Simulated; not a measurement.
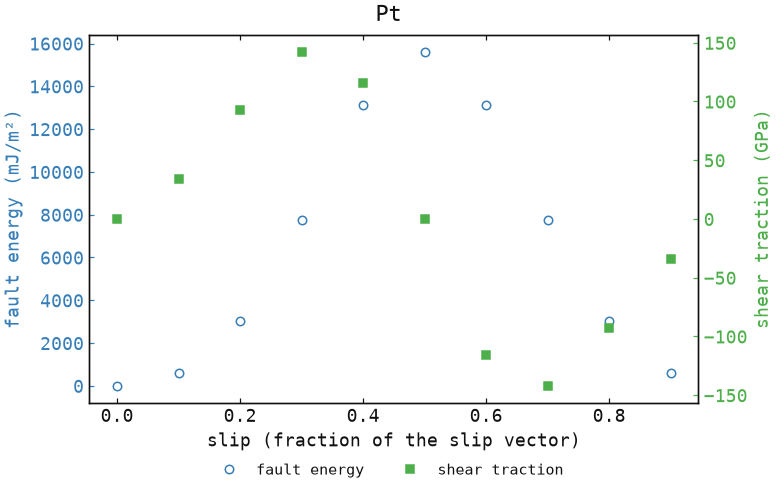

Plotted: fault energy and shear traction against slip for Pt, space group Fm-3m (No. 225).

Starting cell:
```xyz
8
Lattice="3.9158 0.0000 0.0000 0.0000 1.9579 -1.9579 0.0000 7.8316 7.8316" Properties=species:S:1:pos:R:3 pbc="T T T"
Pt    0.0000    7.3421    7.3421
Pt    1.9579    1.4684   -0.4895
Pt    0.0000    1.4684    1.4684
Pt    1.9579    3.4263    1.4684
Pt    0.0000    3.4263    3.4263
Pt    1.9579    5.3842    3.4263
Pt    0.0000    5.3842    5.3842
Pt    1.9579    7.3421    5.3842
```

Calculation: rigid slide of a crystal across a plane by tilting cell vector c, one fault a cell, unrelaxed, by plane-wave density functional theory with PAW datasets, free energies less that of the undisturbed cell; scalar-relativistic. Level: PBEsol, no spin polarisation.

wave cutoff 420 eV; k mesh 12×17×5; occupations Gaussian; smearing width 0.15 eV; k shift (0, 0, 0) (mesh steps); start as given; height of the cut 0 (fraction of cell vector c); slip vector (1, 0) (multiples of cell vectors a and b).

The points at slip 0.6, 0.7, 0.8 and 0.9 follow from computed ones by symmetry.

Q: How high is the barrier to slip, and is there a metastable fault?

A: The highest fault energy among the points, a lower bound to the barrier to rigid slip along this vector, is 15600 mJ/m² at slip 0.5; no local minimum, hence no metastable fault, shows among the points.

Q: Read off the course of the shear traction.

A: It goes from 0 GPa at slip 0.0 to −34 GPa at 0.9, not monotonically, with a high of 142 GPa at 0.3 and a low of −142 GPa at 0.7.

Caveats: reference crystal is not relaxed.

The computed values:

```csv
slip (fraction of the slip vector),fault energy (mJ/m²),shear traction (GPa)
0.0,0.0,0
0.1,616.7,34
0.2,3024.4,92
0.3,7764.9,142
0.4,13123.9,116
0.5,15600.6,0
0.6,13123.9,-116
0.7,7764.9,-142
0.8,3024.4,-92
0.9,616.7,-34
```

Cost: 6 of the runs behind this (PBEsol single point; inputs of 8 atoms) took 41 to 78 s of wall time each (median 47 s), on 2 threads of Intel Xeon Platinum 8375C (Ice Lake). Launch command: `dft run input.yaml --threads 2 --pin off --max-ram 5120MiB --backend cpu --events-out ev --progress --plain --runs-dir out`. The hosts were shared with other jobs. The program was a development build.
